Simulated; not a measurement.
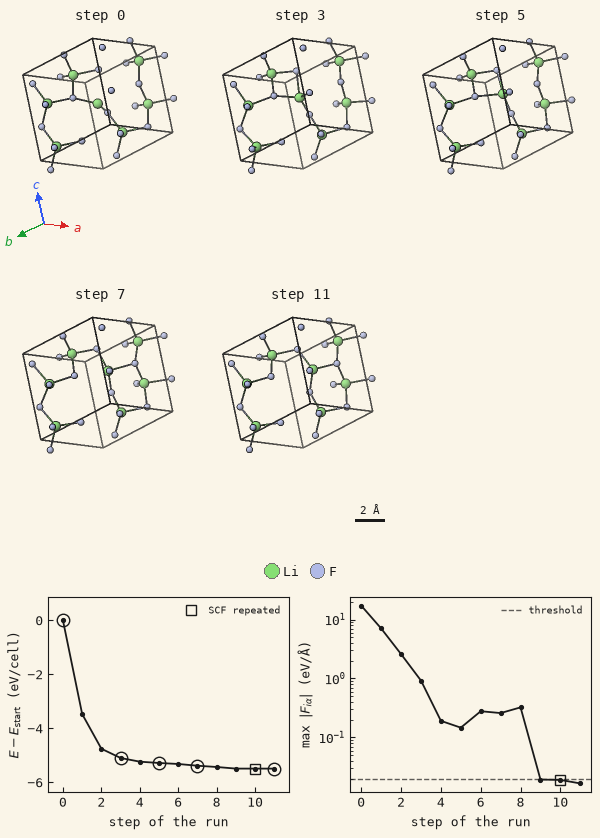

Frames of a relaxation of a defect cell of composition Li7F8 (cell charge −1) (started half-way along a vacancy jump, in the symmetry of that start), marked on the history of the run. The picture is a ball-and-stick view of the cell of the calculation (origin shifted), seen from a free direction.

Method: DFT PBE, scalar-relativistic, plane waves, PAW. Settings: plane-wave cutoff 420 eV; k-point mesh 4 × 4 × 4; occupations gaussian; smearing width 0.05 eV; no spin polarisation; atoms relaxed in a fixed cell; force threshold 0.02 eV/Å; at most 60 steps.

**What happens along the run?**

The energy falls by 5.487 eV per cell of the calculation in 10 accepted moves (11 points after the start). The largest force component goes from 17 to 0.017 eV/Å. 1 step only repeated the SCF at the same geometry. The atom that moves furthest is a Li atom (1.43 Å roughly along [1 −3 1]). By element the largest moves are Li 1.43 Å, F 0.22 Å. The cell stays as it was. Near-neighbour distances that change, for instance: F–Li 3.251 → 1.832 Å, F–Li 1.997 → 3.079 Å, F–Li 1.124 → 1.832 Å, F–Li 2.479 → 1.912 Å. New near contacts form: F–Li (2.48 → 1.91 Å), F–Li (2.48 → 1.93 Å), F–Li (3.25 → 1.83 Å). Near contacts open: F–Li (2.00 → 3.08 Å). Bond angles that change, for instance: Li–F–Li 124.0° → 116.0°, F–Li–F 107.1° → 114.8°, Li–F–Li 124.0° → 116.7°. From step 0 to 3: a Li atom moves most (0.47 Å), energy −5.093 eV per cell of the calculation. From step 3 to 5: a Li atom moves most (0.38 Å), energy −0.185 eV per cell of the calculation. From step 5 to 7: a Li atom moves most (0.40 Å), energy −0.101 eV per cell of the calculation. From step 7 to 11: a Li atom moves most (0.34 Å), energy −0.107 eV per cell of the calculation.

Limits of the set-up: the periodic images lie only 5.8 Å apart, so the values are limited by the cell's size; the cell is charged, on a uniform background, and energies carry no finite-size correction.

Cost: the PBE relaxation behind this (15 atoms in its input) took 1.8 min of wall time on 4 threads of Arm Neoverse V1, with a peak memory of 0.62 GiB. The command was `dft run input.yaml --threads 4 --pin off --max-ram 9216MiB --backend cpu --events-out ev --progress --plain --runs-dir out`. The host was shared, so the time is rough. The program was a development build.
